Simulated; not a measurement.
# CrWN$_{2}$: single-point calculation (part 2 of 2)

The same run, continued: CrWN$_{2}$ (R3m, 4 atoms in the cell); DFT, LDA, all-electron LAPW, scalar-relativistic, spin-polarised; 12×12×12 k-mesh, Fermi–Dirac smearing of 0.03 eV, collinear spins. The structure derives from a Materials Project entry. It belongs to a series of runs on one base structure; here: free moments, LAPW.

Geometry of the input (Å; fractional positions):
```
1.4285  0.8247  5.3295
-1.4285  0.8247  5.3295
0.0000  -1.6494  5.3295
Cr 0.1679  0.1679  0.1679
W  0.0016  0.0016  0.0016
N  0.5830  0.5830  0.5830
N  0.7526  0.7526  0.7526
```

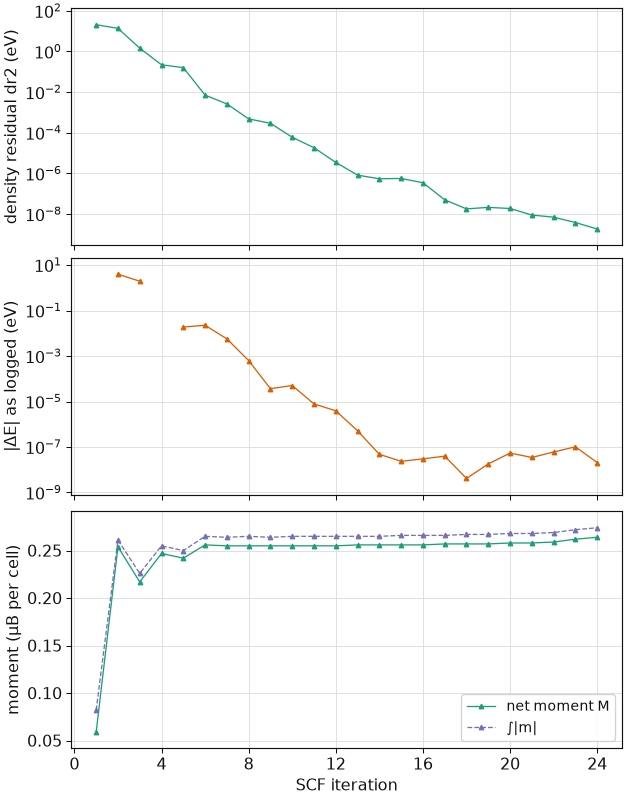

Convergence of the self-consistent field: density residual dr2, size of the energy change and magnetic moment against the SCF iteration. The residual falls almost steadily, with no more than small rises. The net moment goes from 0.1 to 0.3 μB per cell.

```
SCF converged after 24 iterations
Magnetization: 0.2636 μB (36.1318 up, 35.8682 down)
Absolute magnetization: 0.2737 μB (∫|ρ↑−ρ↓|)
Spin contamination: 0.0026 ħ² per cell (⟨S²⟩ above its minimum at these occupations)
Per-site moments (μB) at R_I (Å): [(0.24484571406943445, 1.2026593370933223), (0.00752606365201558, 1.2281678362045356), (0.0015472206680469114, 0.902473022084951), (-0.0010465363936522643, 0.902473022084951)]
Free energy (F): -470450.706519 eV
Harris-Foulkes:  -470450.706519 eV  (|F-HF|=3.43e-9)
Internal energy: -470450.698218 eV  (E = F + TS)
E sigma→0 (E₀):  -470450.702368 eV
Entropy (-TS):   -0.008301 eV (-2.075 meV/atom)
Fermi energy:    23.201812 eV
--- Per-component energies (eV) ---
  E_band       = -6047.436058
  E_kinetic    = 523260.788583
  E_xc         = -10203.427762
  E_electrostatic = -983508.059038  (all electrons and nuclei)
  E_smearing   = -0.008301  (= −TS)
  E_closure    = 0.000000  (closes the sum)
  E_atoms      = -470407.129771  (free atoms, spherical and without spin; not in F)
  Σ components = -470450.706519   (vs F -470450.706519, Δ=0.00e0)
  Basis errors (estimates in eV, not in F): energy 2.8e-4 per atom: plane waves 2.5e-4 (1.4e-4 summed), levels above the bands 1.7e-104, relativity 8.9e-9, radial functions 3.6e-5, core shells 7.7e-7; eigenvalues (radial functions only) 1.7e-6; not estimated: angular momenta, meshes, grids; target (lapw.basis_error) 1.0e-3; muffin-tin radii N 0.902 Å, Cr 1.203 Å, W 1.228 Å
--- Forces (eV/Å), atoms counted from 1 ---
  atom   1  Cr     0.00000000     0.00000000    -0.10000082
  atom   2  W      0.00000000     0.00000000     0.10731658
  atom   3  N      0.00000000     0.00000000     0.14438641
  atom   4  N      0.00000000    -0.00000000    -0.15168355
  max |Σ_I F_I| component: 1.86e-5 eV/Å
--- Stress (GPa, compression-positive) ---
      -19.405412       0.000000       0.000000
        0.000000     -19.405412      -0.000000
        0.000000      -0.000000     -22.592284
  P = ⅓ Tr σ = -20.4677 GPa (-204.677 kbar)
--- Band table (eV; the first three rows and the last of 378) ---
  k-point 0 ↑: bands = ["-395.3811", "-395.3347", "-395.3347", "-351.8506", "-351.6934", "-210.9788", "-210.9788", "-210.9550", "-210.9241", "-210.9241", "-52.3583", "-48.6028", "-20.4677", "-20.1521", "-20.1521", "-16.8536", "-16.1692", "-16.1692", "-6.5854", "-6.5854", "-6.5828", "-6.5683", "-6.5683", "-6.5420", "-6.4888", "4.6534", "7.3931", "13.0747", "17.9816", "17.9816", "18.0467", "18.0467", "19.1427", "19.9232", "22.2292", "22.2292", "23.1197", "23.1197", "23.7082", "24.4437", "24.4437", "26.2386", "26.2386", "26.5282"]
  k-point 1 ↑: bands = ["-395.3811", "-395.3347", "-395.3347", "-351.8506", "-351.6934", "-210.9788", "-210.9788", "-210.9550", "-210.9241", "-210.9241", "-52.3534", "-48.6005", "-20.4639", "-20.1699", "-20.1562", "-16.8418", "-16.2378", "-16.1843", "-6.5860", "-6.5844", "-6.5815", "-6.5698", "-6.5687", "-6.5398", "-6.4913", "4.8027", "7.3604", "13.2775", "17.5892", "17.8912", "17.9119", "18.1829", "19.1536", "19.6329", "22.0881", "22.2637", "22.9230", "23.3548", "23.7225", "24.5473", "24.6643", "26.1292", "26.4626", "26.9646"]
  k-point 2 ↑: bands = ["-395.3811", "-395.3347", "-395.3347", "-351.8506", "-351.6934", "-210.9788", "-210.9788", "-210.9550", "-210.9241", "-210.9241", "-52.3399", "-48.5942", "-20.4536", "-20.2184", "-20.1673", "-16.8094", "-16.4219", "-16.2253", "-6.5874", "-6.5817", "-6.5782", "-6.5738", "-6.5698", "-6.5338", "-6.4980", "5.2205", "7.2735", "13.8042", "16.7491", "17.4929", "17.7424", "18.3950", "18.7034", "19.6315", "21.6097", "22.3905", "22.7184", "23.2816", "24.1367", "24.9452", "25.1231", "26.1114", "26.9265", "28.0281"]
  k-point 188 ↓: bands = ["-395.3805", "-395.3344", "-395.3344", "-351.8518", "-351.6926", "-210.9779", "-210.9779", "-210.9549", "-210.9238", "-210.9238", "-52.3544", "-48.3495", "-20.2465", "-19.8877", "-19.8877", "-16.8684", "-16.1646", "-16.1646", "-6.5836", "-6.5836", "-6.5822", "-6.5673", "-6.5673", "-6.5415", "-6.4884", "5.3498", "6.3085", "14.8560", "16.5372", "17.3551", "17.3551", "19.2513", "19.2513", "21.5850", "21.5850", "21.6694", "22.5684", "22.5684", "22.9394", "25.5665", "25.5665", "26.4514", "26.4514", "26.6757"]
--- Löwdin populations: 4 sites ---
  site symbol       q [e]    m [muB]
     0     Cr     23.3844     0.2542
     1      W     73.1181     0.0086
     2      N      7.7006     0.0019
     3      N      7.6460    -0.0016
  spilling = 0.001346 (of n_electrons = 112.000000)
settings of this run that can trade accuracy for cost: output.eigenvalues: false. Do not mix this run's numbers with those of runs without the same settings; the input reference describes each key
```

## File populations.tsv
```
# site	symbol	l	j	q_up	q_dn
# orbitals = lowdin
# n_electrons = 112.000000
# spilling = 0.001346
# projection_atom_Cr: 1s2 2s2 2p6 3s2 3p6 3d5 4s1
# projection_atom_W: 1s2 2s2 2p6 3s2 3p6 3d10 4s2 4p6 4d10 4f14 5s2 5p6 5d4 6s2
# projection_atom_N: 1s2 2s2 2p3
0	Cr	0_1S	-	0.999987	0.999987
0	Cr	0_2S	-	0.999317	0.999317
0	Cr	0_3S	-	0.982179	0.982215
0	Cr	0_4S	-	0.212802	0.211356
0	Cr	1_2P	-	2.999985	2.999985
0	Cr	1_3P	-	2.996960	2.996926
0	Cr	2_3D	-	2.628114	2.375313
1	W	0_1S	-	1.000000	1.000000
1	W	0_2S	-	0.999989	0.999989
1	W	0_3S	-	0.999865	0.999865
1	W	0_4S	-	0.998589	0.998587
1	W	0_5S	-	0.977854	0.977832
1	W	0_6S	-	0.265697	0.265597
1	W	1_2P	-	3.000000	3.000000
1	W	1_3P	-	2.999997	2.999997
1	W	1_4P	-	2.999945	2.999945
1	W	1_5P	-	2.994197	2.994238
1	W	2_3D	-	4.999999	4.999999
1	W	2_4D	-	4.999967	4.999967
1	W	2_5D	-	2.327658	2.319154
1	W	3_4F	-	6.999600	6.999599
2	N	0_1S	-	0.998427	0.998421
2	N	0_2S	-	0.754730	0.754633
2	N	1_2P	-	2.098104	2.096297
3	N	0_1S	-	0.998417	0.998410
3	N	0_2S	-	0.756089	0.755891
3	N	1_2P	-	2.067696	2.069544
```

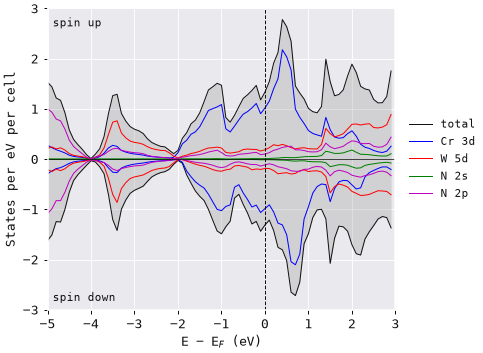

Density of states (projected on atomic shells), with energies from the Fermi level. There are states at the Fermi level: a metal at this level of theory.

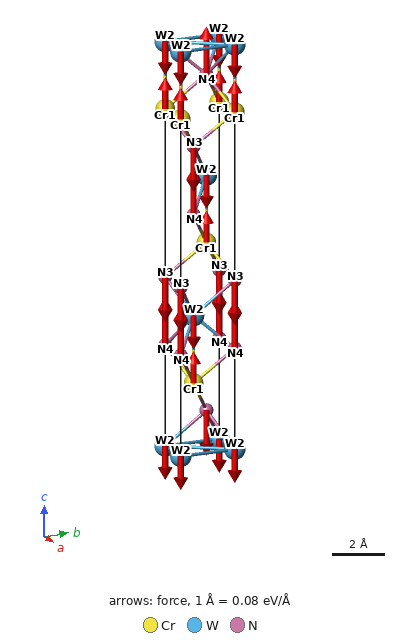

Forces on the atoms as red arrows (ball-and-stick view of the cell 3 times as large as that of the calculation, set on its symmetry axes, seen slightly off an axis; atoms are numbered from 1 in the order of the input). The largest act on N4 (0.15 eV/Å); N3 (0.14 eV/Å); W2 (0.11 eV/Å); Cr1 (0.10 eV/Å). The geometry is not a stationary point of this energy.

## Results in brief

| quantity | value |
| --- | --- |
| outcome | converged |
| space group (tolerance 0.01 Å) | R3m (160) |
| electrons in bands | 72 |
| free energy | −470450.7065 eV |
| Fermi energy | 23.202 eV |
| net moment of the cell | 0.26 μB |
| integrated absolute moment | 0.27 μB |
| pressure | −20.47 GPa |
| electronic character | metal |
| largest force (length of the vector) | 0.152 eV/Å |
| hardware | 2 threads of Intel Xeon (Granite Rapids), 32 GiB of memory available, shared host |
| wall time | 5.3 min (CPU time 10 min) |
| peak memory | 1.9 GiB |

## Remarks

Spin–orbit coupling is left out, which matters for W. The cell is under a tension of 20 GPa at this level, so it is not at its volume of zero pressure.
